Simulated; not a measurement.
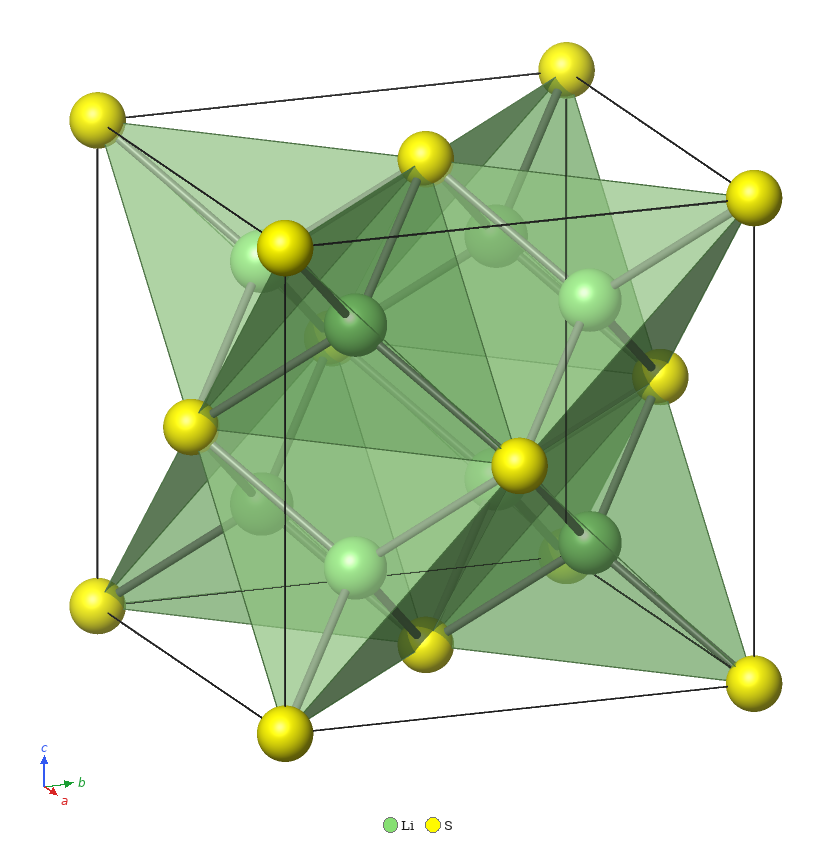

The crystal in a polyhedral representation, seen slightly off an axis. The lines enclose the drawn cell (a repeat of the simulation cell); boundary atoms appear with their images.

Li$_{2}$S, a = 5.749 Å, b = 5.691 Å, c = 5.691 Å, α = 90.00°, β = 90.00°, γ = 90.00°. Strictly the space group is I4/mmm (No. 139, within 0.01 Å). It is a distorted form of a face-centred cubic structure, space group Fm-3m (No. 225) within 0.25 Å: antifluorite. The initial geometry was a structure based on an entry of the Crystallography Open Database. The cell was then strained or its atoms displaced on purpose. A calculation with the program used it as input.

This one geometry was computed with an electronic-structure code (DFT, plane waves, PAW) at three levels of theory: HSE06, r2SCAN and PBE. It was relaxed with r2SCAN and then strained.

Question: How does the band gap change with the level of theory?

Answer: PBE: a gap of 3.37 eV, indirect; r2SCAN: a gap of 3.85 eV, indirect; HSE06: a gap of 4.32 eV, indirect.

Question: Collect the results in a table.

Answer:
| level | cutoff (eV) | k-mesh of the run's cell | gap (eV) | pressure (GPa) |
| --- | --- | --- | --- | --- |
| HSE06 | 420 | 6×6×6 | 4.32 | -0.8 |
| r2SCAN | 500 | 8×8×8 | 3.85 | -0.4 |
| PBE | 420 | 8×8×8 | 3.37 | -0.1 |

Gaps are taken on the k-mesh, the band path or extra points of each run.

Wall time of the runs with 3 atoms in the input: PBE single point, 1.1 s; r2SCAN single point, 2.7 s; HSE06 single point, 40 s. They ran on 4 threads of Arm Neoverse N1. Launch command: `dft run input.yaml --threads 4 --pin off --max-ram 3686MiB --backend cpu --events-out ev --progress --plain --runs-dir out`. This isn't a like-for-like benchmark. The hosts were shared, and the program was a development build.
